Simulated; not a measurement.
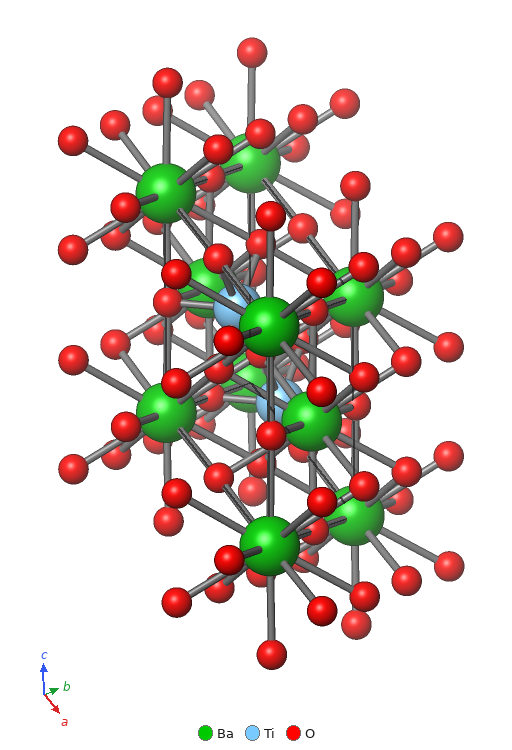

Ball-and-stick representation of a periodic structure, projected slightly off an axis. Lines trace the edges of the cell (the run's own, in a reduced setting). A few atoms beyond the faces are included.

```xyz
10
Lattice="4.0095 -2.8484 -2.8549 -4.0095 -2.8484 2.8549 -4.0095 2.8484 -2.8549" Properties=species:S:1:pos:R:3 pbc="T T T"
Ba    0.0000    0.0000    0.0000
Ba   -4.0095    0.0000    0.0000
Ti   -2.0047    0.0000   -2.7978
Ti   -2.0047   -2.8484    0.0571
O     0.0000    0.0000   -2.9120
O     0.0000   -2.8484   -0.0571
O    -2.0047   -1.4071   -1.5017
O    -2.0047   -4.2554    1.3532
O    -2.0047    1.4071   -1.5017
O    -2.0047   -1.4413    1.3532
```

Calculation details: DFT, PAW plane waves, r2SCAN; 500 eV cutoff, k-points about 0.23 Å⁻¹ apart, tetrahedron occupations, no spin polarisation.

Q: Give the Bader charge of each element.

A: Ba +1.58 e; Ti +2.31 e; O -1.30 e.

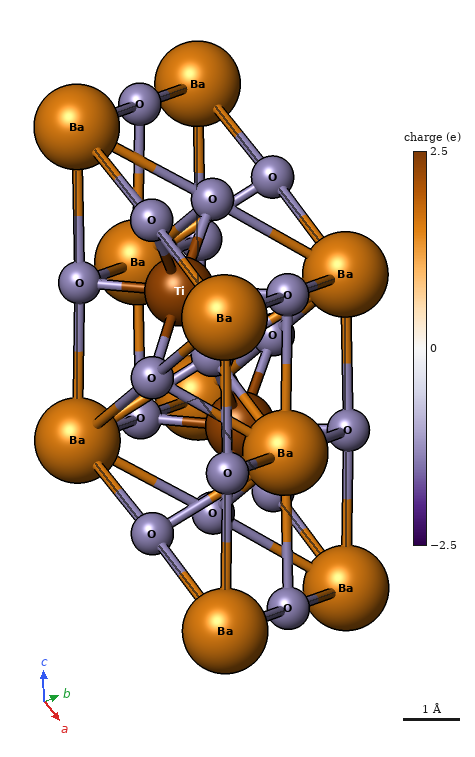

The atoms coloured by those charges.

About the cell: it is a structure as deposited in the Crystallography Open Database, scaled to 101.5 % of the listed volume, and it is unrelaxed. An electronic-structure calculation with the program was run on it.

The run behind this (10 atoms in its input) took 3 min (wall time) on one thread (processor not recorded). The program was a development build.
